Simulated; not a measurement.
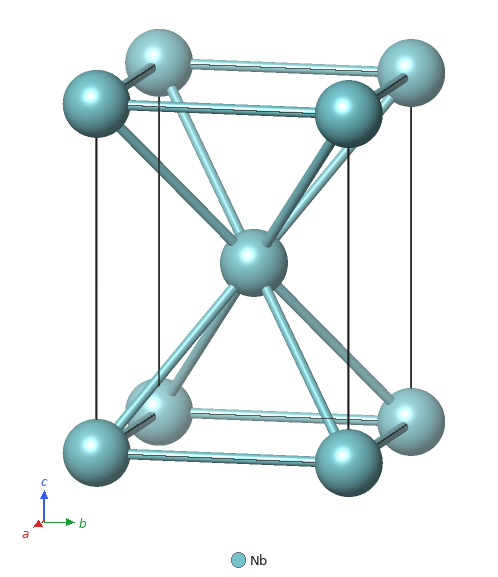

The crystal in a ball-and-stick representation, seen slightly off an axis. The frame is the conventional unit cell; atoms at its boundary are shown with their periodic copies.

Edges and angles: a = 3.23 Å, b = 3.23 Å, c = 4.40 Å, α = 90.00°, β = 90.00°, γ = 90.00°.

Contacts drawn as bonds: Nb–Nb up to 3.55 Å (cut-off distances).

What is the number of atoms per cell?

Answer. 2 (niobium), counting shared atoms by their share.

Which Bravais lattice does it have?

Answer. Body-centred tetragonal.

Name the space group.

Answer. I4/mmm (No. 139), with Nb on 2a.

What extended units do the bonds make?

Answer. The bonds build a three-dimensional framework.

The starting point was a structure as deposited in the Crystallography Open Database. The cell was then strained or its atoms displaced on purpose. A calculation with the program used it as input.

At this level of theory the run's own cell isn't at rest (stretched, at -24 GPa), so its distances can differ from those at equilibrium, the more so the softer the solid.

The r2SCAN single point behind this took 25 s on one thread of Arm Neoverse V1, with a peak memory of 0.5 GiB. The command was `dft run input.yaml --threads 1 --pin off --max-ram 2560MiB --backend cpu --events-out ev --progress --plain --runs-dir out`. The host was shared with other jobs. The program was a development build.
